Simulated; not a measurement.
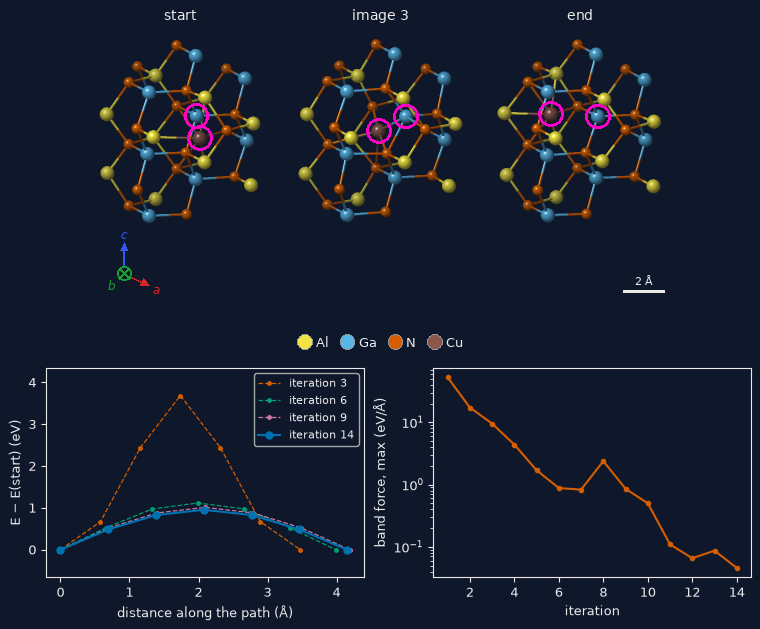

A nudged-elastic-band calculation for a defect cell of composition Al₄Ga₄CuN₈ (cell charge +1) (17 atoms in the cell). Images are numbered from 0 (start) to 6 (end). The plot follows the band through its iterations. Style: ball-and-stick. Shown: the atoms within 4.6 Å of the middle of the path, along the b axis. The atoms that move most are ringed. Bonds to atoms that aren't drawn are left out.

Method: DFT PBE, scalar-relativistic, plane waves, PAW. Settings: plane-wave cutoff 420 eV; k-point mesh 2 × 2 × 2; Gaussian smearing 0.02 eV; 5 movable images; climbing image.

Did the band converge, and can the barrier be trusted?

The result isn't final. The band hadn't converged when the run stopped after 14 iterations. The largest component of the band force went from 53 to 0.046 eV/Å. The barrier read from it is provisional, though the highest image hardly moved in the last two iterations. The first iteration put the highest image at 23.34 eV. The two ends have the same energy, and the highest point, image 3, lies 0.95 eV above the start.

Limits of the set-up: the periodic images lie only 6.0 Å apart, so the values are limited by the cell's size; the cell is charged, on a uniform background, and energies carry no finite-size correction.

Cost: 3.1 min on 4 threads of Arm Neoverse V2, on a shared host, peak memory 1.1 GiB.
